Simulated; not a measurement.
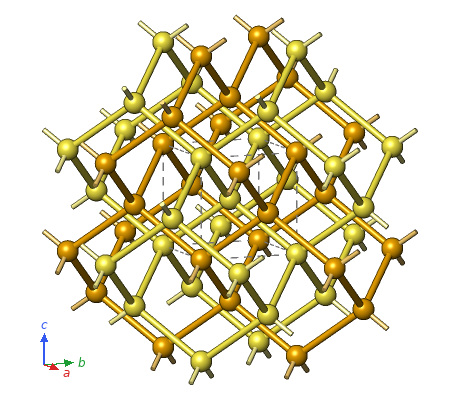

The net above was derived from one of the structures below (computed or model cells, partly hypothetical) by pruning terminal atoms and folding two-connected atoms into edges (only the bonds listed count; of a layer or chain structure one layer or chain is shown).

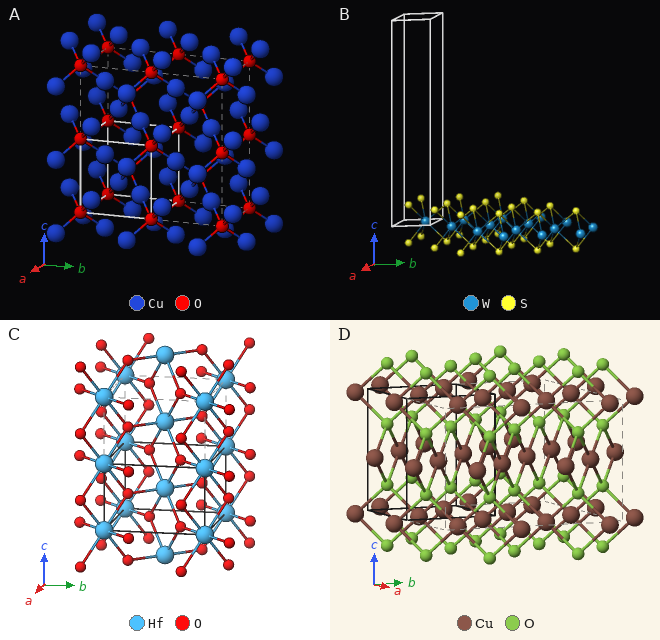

A: Cu2O (bonds: Cu–O below 2.1 Å)
B: WS2 (bonds: S–W below 2.7 Å)
C: HfO₂ (bonds: Hf–O below 2.4 Å)
D: CuO (bonds: Cu–O below 2.2 Å)
All are geometries used in or obtained from electronic-structure calculations.

**Which structure gives this net?**

A, Cu2O: a uninodal 4-connected, three-periodic net; O is a 4-connected node. It is the dia net, known from diamond, zinc blende and cristobalite. The others give a binodal (3,6)-connected, two-periodic (layers) net (B), a binodal (3,6)-connected, three-periodic net (C) and a binodal (4,4)-connected, three-periodic net (D).

Run times: 4 timed runs behind this (inputs of 3 to 6 atoms) took 18 s to 2.3 min of wall time each, on one thread of various AMD EPYC and Intel Xeon processors (where recorded). Some hosts were shared with other jobs. The program was a development build.
